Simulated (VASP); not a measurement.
**Molecular dynamics, with input and output: H (part 7 of 7)**

The same run, continued: H (16 atoms in the cell); Kohn-Sham DFT of a periodic cell, PBE, VASP PAW PBE potentials, recommended, no spin polarisation (VASP 6.6.1); cutoff 520 eV, 2×2×2 k-mesh, fermi-dirac of 0.2241 eV. The structure derives from a Materials Project entry. It belongs to a series of runs on one base structure; here: dynamics (NVT, Nosé–Hoover thermostat) at 2600 K, volume × 1.1.

Geometry of the input (Å; fractional positions):
```
0.0000  5.2995  4.2755
0.0000  -5.2995  4.2755
5.4163  0.0000  -4.2755
H  0.0576  0.5109  0.5000
H  0.5576  0.0109  0.5000
H  0.5576  0.5109  0.0000
H  0.0576  0.0109  0.0000
H  0.4891  0.4424  0.5000
H  0.9891  0.9424  0.5000
H  0.9891  0.4424  0.0000
H  0.4891  0.9424  0.0000
H  0.5109  0.5576  0.5000
H  0.0109  0.0576  0.5000
H  0.0109  0.5576  0.0000
H  0.5109  0.0576  0.0000
H  0.9424  0.4891  0.5000
H  0.4424  0.9891  0.5000
H  0.4424  0.4891  0.0000
H  0.9424  0.9891  0.0000
```

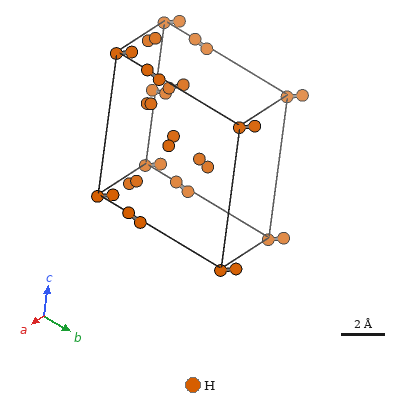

Figure 1. The geometry at step 38 of the log (ball-and-stick view of the cell of the calculation, seen slightly off an axis).

## Trajectory as extended XYZ, continued
```
16
Lattice="0.0000 5.2995 4.2755 0.0000 -5.2995 4.2755 5.4163 0.0000 -4.2755" Properties=species:S:1:pos:R:3:forces:R:3 step=37 energy=-51.95510 temperature=2095.3
H     3.2417    1.9261    2.8330   -0.8960   1.5443   2.0803
H     3.3289    2.3803    0.4654    1.3619   1.6156   2.6009
H     4.6402    0.6972    0.1066   -0.5611   0.0675  -0.5498
H     5.2482   -0.1436    4.1848   -0.8015   1.8094  -1.0082
H     2.1119   -0.8843    2.8162   -3.6008  -8.4086   2.3411
H     3.0991   -0.0474   -1.5524   -0.5139   0.1906  -0.8453
H     5.2698    3.4031    1.4654   -0.1727  -1.7751   1.3251
H     5.3216    2.2233   -2.0397    0.6189   0.2360   0.6077
H     2.3390   -0.3552    2.6687    3.6062   8.3944  -2.3377
H     2.7101   -5.1502    2.0778    0.3804  -0.2563   0.6761
H     0.0269   -1.2866    1.1470    0.3722   0.6396   0.4678
H     0.4139    2.3857    2.8012   -0.5726  -0.1621  -0.7285
H     2.9604    2.4229    3.4710    0.8859  -1.5621  -1.8418
H     3.7680    2.7551    1.1539   -1.9531  -1.2166  -2.6617
H     4.0642    0.9887   -0.3232    0.9078  -0.6234   0.5446
H     0.2029    4.5836    4.3773    0.9374  -0.4947  -0.6709
16
Lattice="0.0000 5.2995 4.2755 0.0000 -5.2995 4.2755 5.4163 0.0000 -4.2755" Properties=species:S:1:pos:R:3:forces:R:3 step=38 energy=-52.03907 temperature=2146.0
H     3.2251    1.9079    2.8006   -0.7050   1.5310   2.0584
H     3.3670    2.3690    0.4841    1.1545   1.6947   2.5663
H     4.6100    0.7074    0.0903   -0.1854  -0.1147  -0.2661
H     5.2386   -0.1358    4.1567   -0.2155   0.8980  -0.7386
H     2.1154   -0.8995    2.8651   -2.9419  -7.9907   3.2284
H     3.0853   -0.0657   -1.5431   -0.4836   0.2432  -0.8777
H     5.2845    3.4176    1.4889    0.1202  -0.8049   0.8628
H     5.3285    2.2079   -2.0184    0.2658   0.1281   0.2058
H     2.3090   -0.3751    2.6531    2.9515   7.9798  -3.2230
H     2.7312   -5.1300    2.0792    0.3458  -0.3123   0.6993
H     0.0168   -1.2652    1.1110    0.0480  -0.3660   1.0278
H     0.4164    2.3841    2.7974   -0.2166  -0.0565  -0.3241
H     2.9994    2.4152    3.4451    0.6879  -1.5556  -1.7860
H     3.7616    2.7667    1.1770   -1.7438  -1.2559  -2.6336
H     4.0431    1.0151   -0.3100    0.5403  -0.4722   0.2375
H     0.2151    4.5791    4.3761    0.3780   0.4543  -1.0380
16
Lattice="0.0000 5.2995 4.2755 0.0000 -5.2995 4.2755 5.4163 0.0000 -4.2755" Properties=species:S:1:pos:R:3:forces:R:3 step=39 energy=-52.45495 temperature=2361.7
H     3.2068    1.8933    2.7729   -0.4852   1.4071   1.9049
H     3.4079    2.3618    0.5091    0.8716   1.6741   2.3679
H     4.5791    0.7174    0.0733    0.2642  -0.3638   0.0401
H     5.2283   -0.1258    4.1267    0.3075   0.1318  -0.4550
H     2.1117   -0.9340    2.9220   -1.2232  -3.9519   2.0678
H     3.0703   -0.0834   -1.5359   -0.4383   0.2873  -0.8836
H     5.2996    3.4302    1.5147    0.3097   0.0731   0.2864
H     5.3362    2.1927   -1.9964   -0.1717  -0.0335  -0.2543
H     2.2859   -0.3759    2.6296    1.2389   3.9454  -2.0602
H     2.7533   -5.1106    2.0823    0.2960  -0.3598   0.6961
H     0.0068   -1.2445    1.0772   -0.1736  -1.2541   1.6665
H     0.4184    2.3824    2.7929    0.2233   0.1026   0.1392
H     3.0401    2.4037    3.4147    0.4601  -1.4396  -1.5945
H     3.7509    2.7753    1.1939   -1.4554  -1.1982  -2.4457
H     4.0232    1.0405   -0.2962    0.0950  -0.2496  -0.0922
H     0.2283    4.5756    4.3724   -0.1185   1.2321  -1.3852
```

## Key numbers

- outcome: finished
- mean temperature over the second half: 2572 K
- trajectory: 40 frames kept
- space group of the start (tolerance 0.01 Å): Cmce (64)
- electrons treated: 16
- potential energy (free energy of the electrons) (last step): −52.4549 eV
- pressure (without the kinetic term) (last step): 0.97 GPa
- final volume (last step): 245.45 Å³
- largest force (length of the vector) (last step): 4.625 eV/Å
- wall time: 16 min
- peak memory: 0.42 GiB

## Notes

The k-point mesh may be coarse for a cell of this size, so the results may not be converged.

Hardware used: one MPI rank of Intel Xeon Platinum 8488C (Sapphire Rapids). The host was shared with other jobs.
